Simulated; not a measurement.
Take the following structure.

```
CELL_PARAMETERS angstrom
4.03758 0.00000 0.00000
0.00000 4.03758 0.00000
0.00000 0.00000 5.71000
ATOMIC_POSITIONS crystal
In 0.00000 0.00000 0.49124
P 0.00000 0.00000 0.00000
In 0.50000 0.50000 0.99124
P 0.50000 0.50000 0.50000
```

Question: What would a drawing of this structure show?

Answer: Chemical formula InP. The symmetry is that of I4mm (No. 107), on a body-centred tetragonal lattice. With Z = 2, the cell contains 2 In, 2 P. The polyhedra are InP6 octahedra; they share corners and edges. Each In atom has six P in an octahedral arrangement at 2.80 to 2.91 Å around it. Each P atom is coordinated by six In in an octahedral arrangement at 2.80 to 2.91 Å. The bonds build a three-dimensional framework.

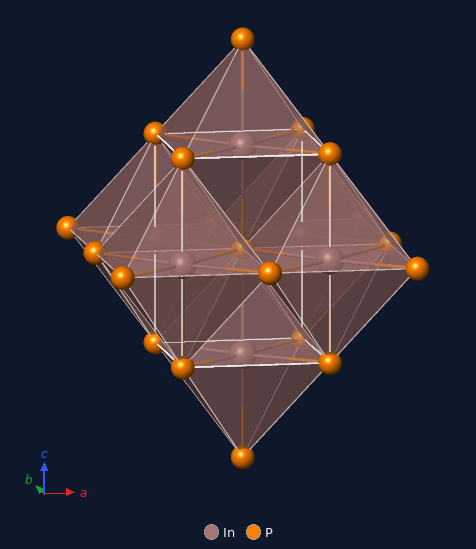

A polyhedral rendering, viewed slightly off an axis. The box is the conventional unit cell; atoms on or close to its faces, edges and corners are drawn wherever they repeat. Some neighbours outside the box are added.

The model was built from a structure as deposited in the Crystallography Open Database. The cell was then strained or its atoms displaced on purpose. An electronic-structure calculation with the program was run on it.

At this level of theory the cell isn't at rest (stretched, at -5 GPa), so its distances can differ from those at equilibrium, the more so the softer the solid.

Run time: the run behind this (2 atoms in its input) took 18 s (wall time) on one thread (processor not recorded). The program was a development build.
